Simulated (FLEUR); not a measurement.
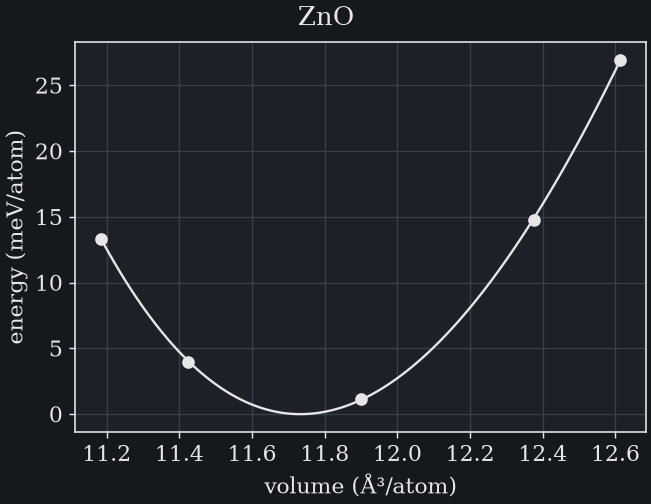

The figure shows the energy against volume for ZnO, space group P6_3mc (No. 186).

Structure:
```
Zn O
1.0
     3.24931    0.00000    0.00000
    -1.62465    2.81398    0.00000
     0.00000    0.00000    5.20571
Zn O
2 2
Direct
  0.66667 0.33333 0.00000
  0.33333 0.66667 0.50000
  0.33333 0.66667 0.87901
  0.66667 0.33333 0.37901
```

Computed with FLEUR MaX-R8.1 (later development tree): all-electron LAPW DFT, no spin polarisation; energies at scaled volumes of the given cell, shape and fractions fixed, counted from the fit's minimum, third-order Birch-Murnaghan fit. Level: SCAN.

k mesh 9×9×5; occupations Fermi–Dirac; smearing width 0.05 eV; potentials all electron; program settings basis FLAPW, kmax 5.16 1/bohr.

This calculation gives: equilibrium volume 11.73 Å³/atom and bulk modulus 151 GPa.

Now the level changes from SCAN to PBE. The second calculation uses k mesh 9×9×5. What happens?

The equilibrium volume rises from 11.73 to 12.32 Å³/atom (+5.0 %) and the bulk modulus falls from 151 to 130 GPa (−14 %).

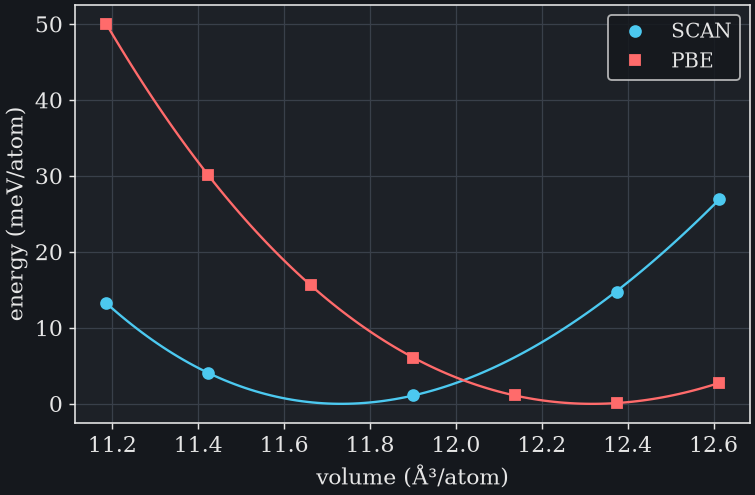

The two results together.

For both, limits of the calculation: the atomic fractions, and in a volume scan the shape, are frozen while scaling, which makes layered, chain and framework solids too stiff.

V0 and the bulk modulus come from third-order Birch–Murnaghan fits.
